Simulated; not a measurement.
The coordinates of a crystal:

```yaml
crystal:
  lattice:
    - [4.67919, 0.00000, 0.00000]
    - [-2.33959, 4.05230, 0.00000]
    - [0.00000, 0.00000, 23.59622]
  atoms:
    - { symbol: Te, position: [0.00000, 0.00000, 0.32364] }
    - { symbol: Cd, position: [0.33333, 0.66667, 0.35753] }
    - { symbol: Te, position: [0.33333, 0.66667, 0.49026] }
    - { symbol: Cd, position: [0.66667, 0.33333, 0.52215] }
    - { symbol: Te, position: [0.66667, 0.33333, 0.65646] }
    - { symbol: Cd, position: [0.00000, 0.00000, 0.67636] }
```

**Describe what this structure looks like.**

The stoichiometry is CdTe. Counting shared atoms by their share gives 3 Cd, 3 Te, or 6 atoms. Cd takes three kinds of site: 1b with four Te in a distorted tetrahedral arrangement at 2.82 to 3.13 Å; 1c with four Te in a distorted tetrahedral arrangement at 2.80 to 3.17 Å; 1a with three Te at 2.74 Å. Te takes three kinds of site: 1a with three Cd in a trigonal pyramidal arrangement at 2.82 Å; 1b with four Cd in a distorted tetrahedral arrangement at 2.80 to 3.13 Å; 1c with four Cd in a distorted tetrahedral arrangement at 2.74 to 3.17 Å. The contacts within bonding distance build CdTe layers parallel to (001).

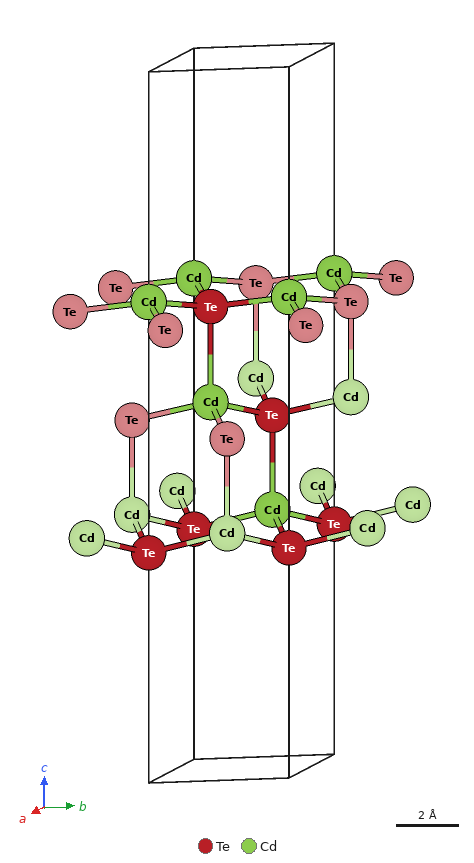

This ball-and-stick model is shown slightly off an axis. The frame is the simulation cell; atoms at its boundary are shown with their periodic copies. Bonds that leave the box are completed with the atoms at their other ends, in fainter colours.

The structure was taken from a structure based on an entry of the Crystallography Open Database, from which, or from its relaxed cell, a slab was cut. The atoms were relaxed in a fixed cell with the program, DFT PBE, scalar-relativistic, plane waves, PAW.

The PBE relaxation behind this (6 atoms in its input) needed 5.3 min of wall time on one thread of Intel Xeon at 2.5 GHz (Skylake/Cascade Lake), with a peak memory of 0.72 GiB. Command: `dft run input.yaml --threads 1 --pin off --max-ram 2560MiB --backend cpu --events-out ev --progress --plain --runs-dir out`. The host was shared, so the time is rough. The program was a development build.
